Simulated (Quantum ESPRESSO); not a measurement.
## Electronic-structure run of Al2O3 (part 2 of 3)

The same run, continued: Al2O3 (C2/c, 10 atoms in the cell); Kohn-Sham DFT of a periodic cell, PBE, GBRV 1.5 PBE, no spin polarisation (Quantum ESPRESSO 7.5); cutoff 612.26 eV, 6×6×6 k-mesh, fermi-dirac of 0.05 eV. The structure derives from a Materials Project entry.

Geometry of the input (Å; fractional positions):
```
4.4335  -2.8699  0.0000
4.4335  2.8699  0.0000
-2.1886  0.0000  4.6579
Al 0.7420  0.9273  0.4190
Al 0.2580  0.0727  0.5810
Al 0.9273  0.7420  0.9190
Al 0.0727  0.2580  0.0810
O  0.3927  0.1806  0.3550
O  0.9574  0.0426  0.2500
O  0.8194  0.6073  0.1450
O  0.6073  0.8194  0.6450
O  0.0426  0.9574  0.7500
O  0.1806  0.3927  0.8550
```

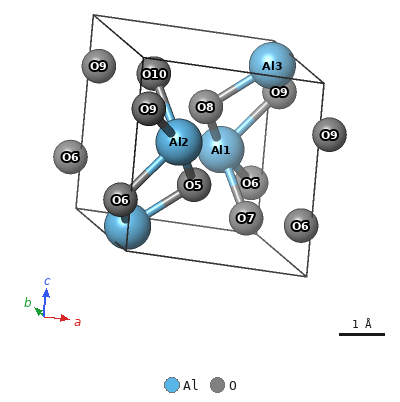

**Figure 1.** The structure (ball-and-stick view of the cell of the calculation, seen slightly off an axis; atoms are numbered from 1 in the order of the input).

### What the program printed, continued
```
     total energy              =    -221.86726903 Ry
     estimated scf accuracy    <       0.00134421 Ry

     iteration #  6     ecut=    45.00 Ry     beta= 0.50
     Davidson diagonalization with overlap
     ethr =  2.80E-06,  avg # of iterations =  4.4

     total energy              =    -221.86758777 Ry
     estimated scf accuracy    <       0.00002170 Ry

     iteration #  7     ecut=    45.00 Ry     beta= 0.50
     Davidson diagonalization with overlap
     ethr =  4.52E-08,  avg # of iterations =  2.0

     total energy              =    -221.86759306 Ry
     estimated scf accuracy    <       0.00000354 Ry

     iteration #  8     ecut=    45.00 Ry     beta= 0.50
     Davidson diagonalization with overlap
     ethr =  7.38E-09,  avg # of iterations =  2.0

     total energy              =    -221.86759371 Ry
     estimated scf accuracy    <       0.00000004 Ry

     iteration #  9     ecut=    45.00 Ry     beta= 0.50
     Davidson diagonalization with overlap
     ethr =  7.41E-11,  avg # of iterations =  2.0

     total energy              =    -221.86759372 Ry
     estimated scf accuracy    <       0.00000002 Ry

     iteration # 10     ecut=    45.00 Ry     beta= 0.50
     Davidson diagonalization with overlap
     ethr =  4.21E-11,  avg # of iterations =  2.0

     End of self-consistent calculation

          k = 0.0000 0.0000 0.0000 (  4103 PWs)   bands (ev):

   -14.9267 -13.4049 -13.2352 -13.1365 -12.8030 -12.3699  -2.7594  -2.5498
    -1.3200  -0.9743  -0.4630  -0.1591   0.5561   0.8663   0.9193   1.7538
     1.9915   2.2511   2.6073   2.6307   2.9648   2.9706   3.4729   3.5675
     8.1788  11.9229  12.8784  12.9250  13.1756  13.4905  13.5620  13.9817
    14.9405

          k = 0.0000 0.0000 0.1515 (  4084 PWs)   bands (ev):

   -14.8454 -13.5514 -13.2441 -13.1339 -12.7531 -12.3837  -2.5764  -2.5343
    -1.3652  -0.9653  -0.3476  -0.2255   0.6204   0.8450   1.2568   1.6607
     1.7888   2.0240   2.3457   2.7395   2.9525   2.9748   3.4153   3.5099
     8.6032  12.0180  12.4926  12.6326  13.0791  13.1715  14.0396  14.4961
    14.9952

          k = 0.0000 0.0000 0.3030 (  4088 PWs)   bands (ev):

   -14.6134 -13.8827 -13.2456 -13.1665 -12.6404 -12.4319  -2.4821  -2.3238
    -1.2449  -0.7168  -0.3409  -0.0545   0.2853   0.9487   1.1598   1.6168
     1.8033   1.8155   2.0118   2.6601   2.9331   3.0228   3.3303   3.3529
     9.5753  11.6351  11.9738  12.1858  13.1153  13.5665  14.4496  14.7868
    15.1717

          k = 0.0000 0.0000-0.4544 (  4094 PWs)   bands (ev):

   -14.2696 -14.2696 -13.2161 -13.2161 -12.5214 -12.5214  -2.3835  -2.3835
    -0.5754  -0.5754  -0.3702  -0.3702   0.3481   0.3481   1.3200   1.3200
     1.8936   1.8936   2.2960   2.2960   3.0871   3.0871   3.2012   3.2012
    10.6741  10.6741  11.8876  11.8876  13.5810  13.5810  14.5853  14.5853
    15.4254

          k = 0.0796 0.1229 0.0374 (  4084 PWs)   bands (ev):

   -14.8735 -13.4328 -13.2918 -13.1852 -12.7351 -12.3846  -2.7489  -2.3977
    -1.2577  -0.9878  -0.4815  -0.3074   0.6905   0.9488   1.1176   1.5259
     1.9520   2.2489   2.5510   2.5895   2.8873   2.9144   3.3558   3.5198
     8.5784  11.9106  12.6368  12.8517  13.0321  13.5060  13.6345  14.3405
    14.9124

          k = 0.0796 0.1229 0.1889 (  4092 PWs)   bands (ev):

   -14.7677 -13.6165 -13.3547 -13.1192 -12.6803 -12.4029  -2.5531  -2.3208
    -1.4390  -0.9487  -0.2652  -0.1980   0.5055   0.9354   1.2692   1.4703
     1.7791   2.0051   2.3781   2.7413   2.8910   2.9170   3.2884   3.4780
     9.1264  12.0149  12.2041  12.3229  12.8781  13.4152  14.2544  14.5812
    14.9784

          k = 0.0796 0.1229 0.3403 (  4081 PWs)   bands (ev):

   -14.5197 -13.9347 -13.3804 -13.1051 -12.6030 -12.4677  -2.3534  -2.1882
    -1.2979  -0.6796  -0.3258   0.0540   0.2160   0.7709   1.0712   1.3859
     1.8118   1.8872   2.2154   2.5900   2.9426   3.0323   3.1592   3.3717
    10.1036  11.4029  11.8671  12.1165  13.0580  13.7373  14.2728  14.8115
    15.2051

          k = 0.0796 0.1229-0.4171 (  4085 PWs)   bands (ev):

   -14.3036 -14.1689 -13.3486 -13.1262 -12.5863 -12.5089  -2.3386  -2.1704
    -0.7671  -0.5878  -0.3765  -0.2301   0.3096   0.4760   1.0200   1.2532
     1.8735   2.0396   2.2774   2.3422   2.8453   3.0955   3.1961   3.3016
    10.5021  11.1336  11.8899  12.0323  13.3320  13.6869  14.2060  15.0223
    15.2177

          k = 0.0796 0.1229-0.2656 (  4080 PWs)   bands (ev):

   -14.6187 -13.7963 -13.2945 -13.1526 -12.7051 -12.4389  -2.4301  -2.1772
    -1.2704  -0.6940  -0.4292  -0.1456   0.5376   0.8942   1.0996   1.4347
     1.8074   1.9395   2.0628   2.5588   2.8118   2.9781   3.3071   3.4129
     9.5375  11.8996  12.1526  12.3096  13.0676  13.7828  13.9738  14.6418
    15.1497

          k = 0.0796 0.1229-0.1141 (  4074 PWs)   bands (ev):

   -14.8210 -13.4956 -13.2712 -13.1914 -12.7594 -12.3975  -2.6102  -2.3769
    -1.2697  -0.9075  -0.5320  -0.2819   0.7890   0.8313   1.4056   1.6484
     1.7705   1.8668   2.3785   2.6236   2.8738   2.9453   3.3199   3.5093
     8.7708  11.9253  12.6221  12.7835  13.2717  13.3557  13.6476  14.5416
    14.8339

          k = 0.1591 0.2459 0.0748 (  4075 PWs)   bands (ev):

   -14.7456 -13.6077 -13.3318 -13.2021 -12.6538 -12.4155  -2.6432  -2.1766
    -1.1822  -0.9812  -0.6595  -0.1025   0.6914   0.8290   1.2815   1.5894
     1.8586   2.2642   2.3981   2.4799   2.7453   2.8997   3.0970   3.3655
     9.4875  11.6819  12.3712  12.4399  12.9707  13.7420  13.9298  14.4878
    15.3700

          k = 0.1591 0.2459 0.2263 (  4074 PWs)   bands (ev):

   -14.6383 -13.7113 -13.4384 -13.1361 -12.6257 -12.4452  -2.3931  -2.0981
    -1.4610  -0.8807  -0.4129   0.0521   0.4569   0.7410   1.0903   1.6888
     1.8303   1.9744   2.3347   2.5808   2.7982   2.9123   3.0597   3.3678
    10.0182  11.5519  12.0324  12.2887  12.8745  13.7775  14.4755  14.5311
    14.8657

          k = 0.1591 0.2459 0.3777 (  4077 PWs)   bands (ev):

   -14.4086 -13.9216 -13.5156 -13.0834 -12.6271 -12.5096  -2.1365  -1.7935
    -1.4643  -0.6886  -0.4015   0.0144   0.3414   0.6602   1.0573   1.1527
     1.7267   1.9844   2.2461   2.5342   2.7191   3.0313   3.1368   3.3531
    10.7926  11.4235  11.6869  12.2555  12.9087  13.9779  14.1736  14.6538
    15.1130

          k = 0.1591 0.2459-0.3797 (  4079 PWs)   bands (ev):

   -14.2759 -14.0470 -13.4959 -13.0637 -12.7034 -12.5128  -2.0960  -1.7758
    -0.9769  -0.7451  -0.4467  -0.1088   0.3265   0.5837   0.9042   1.1106
     1.6794   2.0005   2.1882   2.4694   2.6461   3.0632   3.2406   3.3411
    10.7207  11.6156  11.8613  12.3641  13.0568  13.5973  14.2229  14.6434
    15.1840

          k = 0.1591 0.2459-0.2282 (  4078 PWs)   bands (ev):

   -14.5355 -13.7325 -13.4727 -13.0952 -12.7613 -12.4643  -2.1974  -1.9103
    -1.2727  -0.7209  -0.5886  -0.0824   0.7572   0.8018   0.9884   1.1503
     1.6365   2.0218   2.1566   2.4269   2.6900   2.9972   3.2788   3.3675
     9.9944  11.9700  12.2086  12.5892  12.9753  13.5141  14.1431  14.3585
    15.1687

          k = 0.1591 0.2459-0.0767 (  4073 PWs)   bands (ev):

   -14.7090 -13.5346 -13.4360 -13.1697 -12.7155 -12.4252  -2.5039  -2.1286
    -1.1335  -0.8632  -0.8041  -0.1247   0.7635   0.9615   1.2077   1.6468
     1.6905   1.9119   2.3684   2.4437   2.7262   2.9504   3.1829   3.3856
     9.4918  11.8111  12.5189  12.7097  12.8530  13.5608  13.8993  14.6183
    15.2894

          k =-0.2387-0.3688-0.1122 (  4070 PWs)   bands (ev):

   -14.6636 -13.7272 -13.3296 -13.2066 -12.6237 -12.4320  -2.5399  -2.1519
    -1.0645  -1.0104  -0.6921   0.2375   0.3238   0.6625   1.4255   1.6424
     2.0330   2.1910   2.3290   2.4492   2.6455   2.8681   2.9882   3.2507
    10.1833  11.2272  12.2796  12.3093  12.9940  13.7767  14.0993  14.8431
    15.2174

          k =-0.2387-0.3688 0.0393 (  4072 PWs)   bands (ev):

   -14.5996 -13.7174 -13.4447 -13.1537 -12.6525 -12.4511  -2.3207  -2.0947
    -1.2194  -0.8900  -0.6336   0.1090   0.4634   0.7098   1.2824   1.5260
     1.8755   2.0179   2.2085   2.5702   2.6271   2.9581   3.0581   3.2742
    10.3004  11.4010  12.1972  12.3620  12.8510  13.8589  14.2778  14.6757
    15.1793

          k =-0.2387-0.3688 0.1908 (  4073 PWs)   bands (ev):

   -14.4226 -13.8038 -13.5693 -13.0768 -12.7255 -12.4930  -1.9931  -1.7262
    -1.3654  -0.8039  -0.5132  -0.0609   0.4320   0.8616   1.0330   1.2760
     1.4396   1.8593   2.2437   2.5190   2.6106   3.0419   3.2276   3.3087
    10.6531  11.7545  11.9324  12.5428  12.7791  13.7727  14.2970  14.5255
    14.9618

          k =-0.2387-0.3688-0.5666 (  4084 PWs)   bands (ev):

   -14.2480 -13.9886 -13.5683 -13.0284 -12.7775 -12.5156  -1.9072  -1.5203
    -1.0247  -0.9756  -0.5006  -0.0403   0.1629   0.7010   1.0869   1.2049
     1.3525   1.7893   2.1744   2.5267   2.6262   3.0507   3.2865   3.3305
    11.0316  11.5477  11.9849  12.7157  12.7745  13.5838  14.2991  14.4690
    14.9375

          k = 0.1591-0.0000 0.0748 (  4104 PWs)   bands (ev):

   -14.8425 -13.4383 -13.4105 -13.0690 -12.7399 -12.4232  -2.6641  -2.3505
    -1.3145  -1.0979  -0.1729  -0.1261   0.6179   0.6345   1.1141   1.3141
     2.1752   2.1823   2.4347   2.6454   2.7669   3.0292   3.3067   3.5560
     8.7209  12.1880  12.5917  12.7604  12.9225  13.1340  14.0434  14.1319
    15.1008

          k = 0.1591-0.0000 0.2263 (  4085 PWs)   bands (ev):

   -14.7078 -13.6434 -13.5043 -13.0010 -12.6652 -12.4405  -2.4166  -2.2761
    -1.5530  -0.9599  -0.0815   0.0756   0.2510   0.9613   1.1513   1.2214
     1.7124   2.2011   2.2649   2.7421   2.8045   2.9938   3.3101   3.4470
     9.4135  11.9974  12.1148  12.5412  12.7755  12.9478  14.2364  14.5877
    15.5121

          k = 0.1591-0.0000 0.3777 (  4092 PWs)   bands (ev):

   -14.4354 -13.9792 -13.5197 -13.0000 -12.5811 -12.5118  -2.2843  -2.1706
    -1.2618  -0.6584  -0.3405  -0.0459   0.3736   0.8225   0.9889   1.4551
     1.7055   1.9210   2.1413   2.4931   2.8610   3.0338   3.2528   3.2869
    10.4810  11.2366  11.8591  12.1642  13.0937  13.5550  13.8545  14.9129
    15.5171

          k = 0.1591-0.0000-0.3797 (  4076 PWs)   bands (ev):

   -14.3425 -14.0726 -13.4592 -13.0380 -12.6339 -12.5083  -2.3819  -2.0730
    -0.8474  -0.5231  -0.3839  -0.3315   0.3637   0.6801   1.1023   1.4964
     1.6933   1.9508   2.2268   2.2344   2.8354   2.8585   3.2074   3.3659
    10.3011  11.5285  12.0475  12.1059  13.2934  13.5202  14.0595  14.7450
    15.4958

          k = 0.1591-0.0000-0.2282 (  4065 PWs)   bands (ev):

   -14.6425 -13.7000 -13.3477 -13.1211 -12.7467 -12.4593  -2.4105  -2.1773
    -1.2637  -0.7149  -0.5328  -0.0492   0.6363   1.0227   1.2041   1.6045
     1.6459   1.8077   2.0284   2.5438   2.7417   2.8544   3.1938   3.4944
     9.3809  12.0002  12.4213  12.5946  13.3232  13.6514  13.6897  14.6645
    14.8694

          k = 0.1591-0.0000-0.0767 (  4087 PWs)   bands (ev):

   -14.8192 -13.4467 -13.2634 -13.2098 -12.7788 -12.4335  -2.5437  -2.3910
    -1.2659  -0.9679  -0.4167  -0.1972   0.7303   0.9698   1.1203   1.5214
     1.8193   2.0890   2.3621   2.6306   2.7497   2.9859   3.1623   3.5686
     8.7420  12.0118  12.8107  12.9346  13.2265  13.6533  13.6788  14.2324
    14.5915

          k = 0.2387 0.1229 0.1122 (  4083 PWs)   bands (ev):

   -14.7242 -13.6205 -13.4261 -13.0577 -12.6741 -12.4710  -2.5558  -2.1110
    -1.3315  -1.0611  -0.3277   0.1405   0.4727   0.7543   1.0673   1.2881
     1.9564   2.2275   2.3759   2.5111   2.7382   3.0289   3.1812   3.4019
     9.4406  12.0459  12.3525  12.5220  12.8568  13.5060  13.9942  14.3213
    15.1934

          k = 0.2387 0.1229 0.2636 (  4098 PWs)   bands (ev):

   -14.5797 -13.7239 -13.5990 -12.9830 -12.6286 -12.4978  -2.2552  -2.0253
    -1.6194  -0.8853  -0.1548   0.0321   0.4696   0.6361   1.0482   1.4382
     1.6980   2.0388   2.3777   2.5278   2.7704   2.9438   3.1870   3.3858
    10.1239  11.8335  12.0672  12.1281  12.8035  13.5018  14.0741  14.6383
    15.1573

          k = 0.2387 0.1229 0.4151 (  4073 PWs)   bands (ev):

   -14.3162 -13.9613 -13.6625 -12.9628 -12.6245 -12.5485  -2.1433  -1.8241
    -1.3342  -0.6588  -0.4628  -0.0940   0.4627   0.7452   1.0855   1.3061
     1.7005   1.8579   2.2489   2.3067   2.7467   2.9251   3.1964   3.3337
    11.0563  11.3208  11.9053  12.1703  12.8067  13.5972  14.0526  14.6593
    15.4472

          k = 0.2387 0.1229-0.3423 (  4071 PWs)   bands (ev):

   -14.3085 -13.9605 -13.5740 -13.0156 -12.7170 -12.5266  -2.1893  -1.7802
    -1.0048  -0.6405  -0.4812  -0.2153   0.4700   0.8513   0.9967   1.3547
     1.5569   1.9006   2.1501   2.2784   2.6372   2.9151   3.1419   3.3710
    10.4820  11.8971  12.1048  12.4384  13.1003  13.3386  14.2259  14.4965
    15.2339

          k = 0.2387 0.1229-0.1908 (  4073 PWs)   bands (ev):

   -14.5729 -13.6526 -13.4228 -13.1650 -12.7580 -12.4940  -2.1953  -2.0233
    -1.2174  -0.7738  -0.6538   0.1154   0.7494   0.9953   1.1468   1.2677
     1.6282   1.7301   2.1983   2.3822   2.7099   2.8276   3.1037   3.4436
     9.7430  12.0273  12.5024  12.9043  13.3123  13.6042  13.6531  14.4429
    14.7863

          k = 0.2387 0.1229-0.0393 (  4077 PWs)   bands (ev):

   -14.7218 -13.5199 -13.3653 -13.1899 -12.7294 -12.4744  -2.4688  -2.1408
    -1.1608  -1.0011  -0.6082   0.1065   0.5873   1.0004   1.1698   1.3699
     1.8258   1.9737   2.3256   2.4502   2.7477   2.9470   3.0792   3.4588
     9.3187  12.0605  12.6511  12.8917  12.9597  13.6692  13.9207  14.3099
    14.7270

          k =-0.1591-0.4917-0.0748 (  4089 PWs)   bands (ev):

   -14.6168 -13.7693 -13.4171 -13.0953 -12.6374 -12.4675  -2.4779  -2.0051
    -1.2352  -0.9752  -0.4744   0.0657   0.3339   0.6645   1.3249   1.6672
     1.7678   2.2821   2.3412   2.4151   2.6837   2.9514   3.0197   3.1935
    10.2742  11.4266  12.0996  12.4173  12.9501  13.8303  14.1068  14.5925
    15.1747

          k =-0.1591-0.4917 0.0767 (  4089 PWs)   bands (ev):

   -14.5112 -13.7832 -13.5795 -13.0313 -12.6485 -12.4868  -2.1969  -1.9467
    -1.3990  -0.8447  -0.3809  -0.1483   0.2988   0.8711   1.2070   1.5374
     1.7706   2.0689   2.2319   2.4279   2.6891   2.9139   3.0631   3.2955
    10.7101  11.4634  11.9665  12.2036  12.7975  13.8405  14.2237  14.8539
    15.0237

          k =-0.1591-0.4917 0.2282 (  4084 PWs)   bands (ev):

   -14.3135 -13.8528 -13.7024 -13.0054 -12.7089 -12.5245  -1.9451  -1.5880
    -1.3402  -0.8130  -0.5144  -0.1662   0.2417   0.9695   1.1247   1.4224
     1.4642   1.8689   2.1064   2.3765   2.6160   3.0178   3.1516   3.3110
    11.1782  11.7932  11.8373  12.1871  12.6940  13.5848  14.3818  14.6978
    14.9970

          k =-0.1591-0.4917-0.5292 (  4081 PWs)   bands (ev):

   -14.2376 -13.9680 -13.5650 -13.0857 -12.7401 -12.5416  -1.8878  -1.4440
    -1.1861  -0.9240  -0.4452  -0.1279   0.3380   0.7175   1.1555   1.2247
     1.4044   1.7850   2.1504   2.3734   2.6350   2.9812   3.1804   3.3013
    10.9356  11.9145  11.9957  12.5756  12.9231  13.6595  14.0292  14.5745
    14.9186

          k =-0.1591-0.4917-0.3777 (  4082 PWs)   bands (ev):

   -14.4556 -13.7666 -13.4303 -13.2152 -12.7148 -12.5192  -1.9285  -1.8539
    -1.1904  -0.9149  -0.6350   0.1960   0.6371   0.7119   0.9701   1.3584
     1.4755   1.8019   2.2902   2.3722   2.7193   2.8791   3.1102   3.3129
    10.4102  11.9069  12.2938  12.6293  13.1038  13.6578  13.9860  14.3924
    14.9579

          k =-0.1591-0.4917-0.2263 (  4067 PWs)   bands (ev):

   -14.5985 -13.7082 -13.3871 -13.1871 -12.6704 -12.4830  -2.3499  -1.9858
    -1.1109  -0.9355  -0.6914   0.2723   0.4437   0.5319   1.3594   1.6283
     1.7463   1.8911   2.2942   2.4508   2.7318   2.8942   3.0680   3.2292
    10.1553  11.6813  12.4107  12.4833  12.8999  13.6711  14.1603  14.5018
    14.9687

          k =-0.0796-0.3688-0.0374 (  4079 PWs)   bands (ev):
```

Run time: the PBE band structure behind this (10 atoms in its input) took 3 min on 2 MPI ranks of Arm Neoverse V2. The host was shared, so the time is rough.
